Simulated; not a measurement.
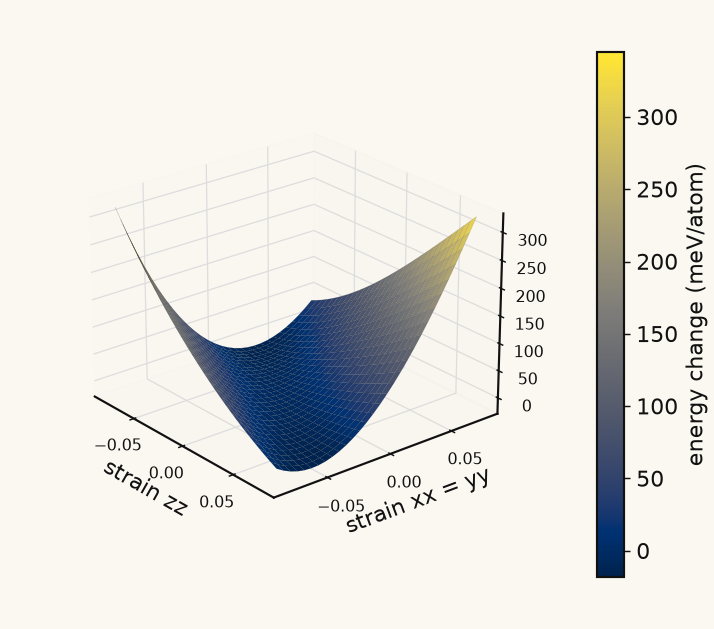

Plotted: map of the energy change over strain zz and strain xx = yy.

Computed with an electronic-structure code: biaxial strain in the xy plane and strain along z of a crystal, fractional coordinates fixed, by plane-wave density functional theory with PAW datasets, free energies less that of the undisturbed cell, pressure positive in compression. Level: r2SCAN, no spin polarisation.

For which of these solids was it computed?
A. Ti, Im-3m (No. 229), 17.7 Å³/atom
B. CaF₂, Fm-3m (No. 225), 13.6 Å³/atom
C. SiC, F-43m (No. 216), 10.3 Å³/atom

A, Ti: energy change from −18 meV/atom to 345 meV/atom. The others give: SiC, energy change from 0 meV/atom to 560 meV/atom; CaF₂, energy change from 0 meV/atom to 257 meV/atom.

For CaF₂, limits of the calculation: reference crystal is not relaxed.

For SiC, limits of the calculation: reference crystal is not relaxed.

For Ti, limits of the calculation: reference crystal is not relaxed.

Timing: 75 of the runs behind this (r2SCAN single point) took 1.6 to 44 s of wall time each (median 12 s), on one thread of various AMD EPYC, Arm Neoverse and Intel Xeon processors. The hosts were shared with other jobs. The program was a development build.
